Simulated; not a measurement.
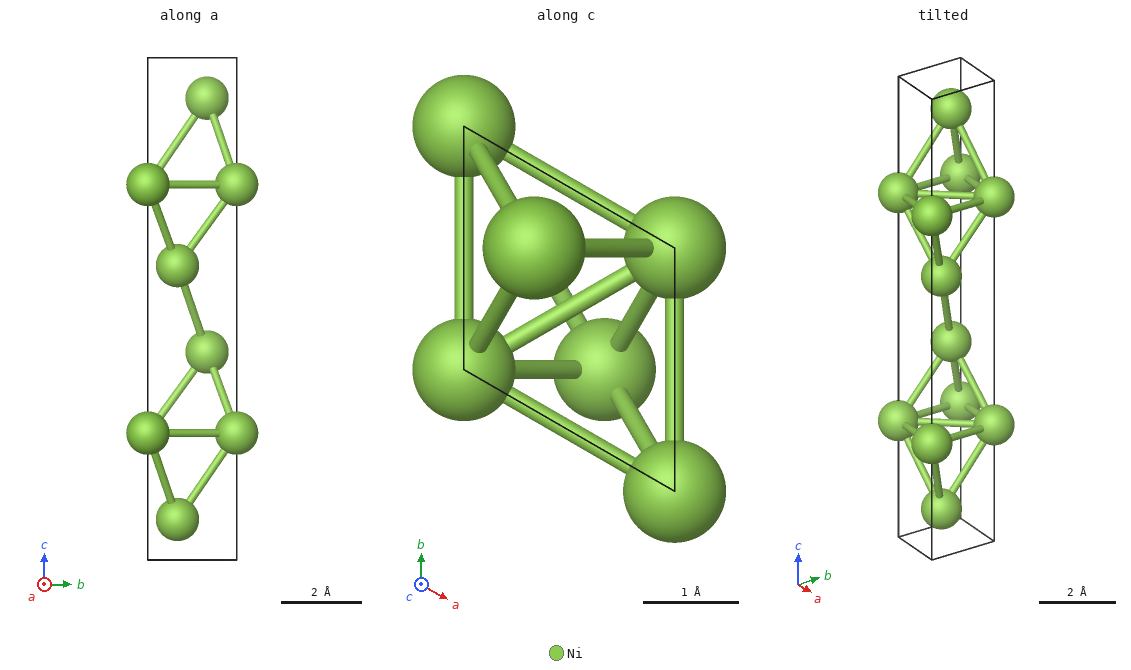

View along the a axis, along the c axis and slightly off an axis, drawn as a ball-and-stick model. Thin lines show the conventional unit cell, with boundary atoms drawn in all their periodic places.

Cell constants: a = 2.56 Å, b = 2.56 Å, c = 12.57 Å, α = 90.00°, β = 90.00°, γ = 120.00°.

Contacts drawn as bonds: Ni–Ni up to 2.81 Å (cut-off distances).

Q: How many atoms belong to the cell?

A: 6 (nickel), counting shared atoms by their share.

Q: What kind of lattice is this?

A: Rhombohedral (trigonal R) lattice; the crystal system is trigonal.

Q: Name the space group.

A: R-3m (No. 166), with Ni on 6c.

Q: How do the bonded atoms link up through the crystal?

A: The bonds build a three-dimensional framework.

The structure comes from a structure based on an entry of the Materials Project. Earlier steps of the study may have refined or changed the cell and positions. It went into a calculation with the program.

At this level of theory the cell isn't at rest (stretched, at -14 GPa), so its distances can differ from those at equilibrium, the more so the softer the solid.

Run time: the PBE single point behind this (2 atoms in its input) took 6.5 s on 2 threads of AMD EPYC 9R14 (Zen 4), with a peak memory of 0.48 GiB. Command: `dft run input.yaml --threads 2 --pin off --max-ram 5120MiB --backend cpu --events-out ev --progress --plain --runs-dir out`. The host was shared, so the time is rough. The program was a development build.
